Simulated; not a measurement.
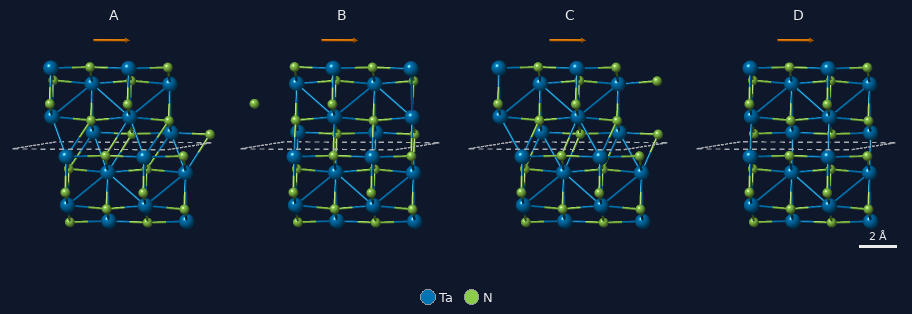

A scan of crystalline Ta₄N₅ (I4/m): the crystal above a cut along the (−1 −1 0) plane of the conventional cell (between a plane of N/Ta below and one of N/Ta above, 0.97 Å apart) is slid rigidly by fractions of an in-plane lattice vector 4.26 Å long (a generalised stacking fault). One cut stands in each cell, which starts 9.7 Å high; nothing is relaxed, and the dashed outline marks the cut, the arrow on top the direction of slip. Style: ball-and-stick. Shown: the layers on both sides of the cut, from the side, nearly along the cut plane.

Theory: DFT r2SCAN, scalar-relativistic, plane waves, PAW. Set-up: plane-wave cutoff 500 eV; k-point mesh 10 × 8 × 4; occupations gaussian; smearing width 0.15 eV; no spin polarisation. Energies (free energies at the smearing named) are counted from the relaxed crystal.

**Order these geometries by energy, lowest first.**

Lowest first: B (the slip 0.00, 0 mJ/m²), C (the slip 0.20, 4009 mJ/m²), A (the slip 0.30, 9062 mJ/m²), D (the slip 0.50, 15332 mJ/m²). Over the whole scan: the curve starts and ends at zero, since a full lattice vector restores the crystal. Its highest computed point is 15332 mJ/m² at slip 0.50, which the unstable stacking-fault energy of this rigid path equals or slightly exceeds. No local minimum shows among the points, so there is no metastable fault on this line. The path is symmetric about half-way. Relaxation across the fault would lower the values.

Timing: 6 of the runs behind this (r2SCAN single point; inputs of 18 atoms) took 92 s to 2.7 min of wall time each (median 2.2 min), on 2 threads of virtual AMD Turin (Zen 5). Launch command: `dft run input.yaml --threads 2 --pin off --max-ram 5120MiB --backend cpu --events-out ev --progress --plain --runs-dir out`. The hosts were shared, so the times are rough. The program was a development build.
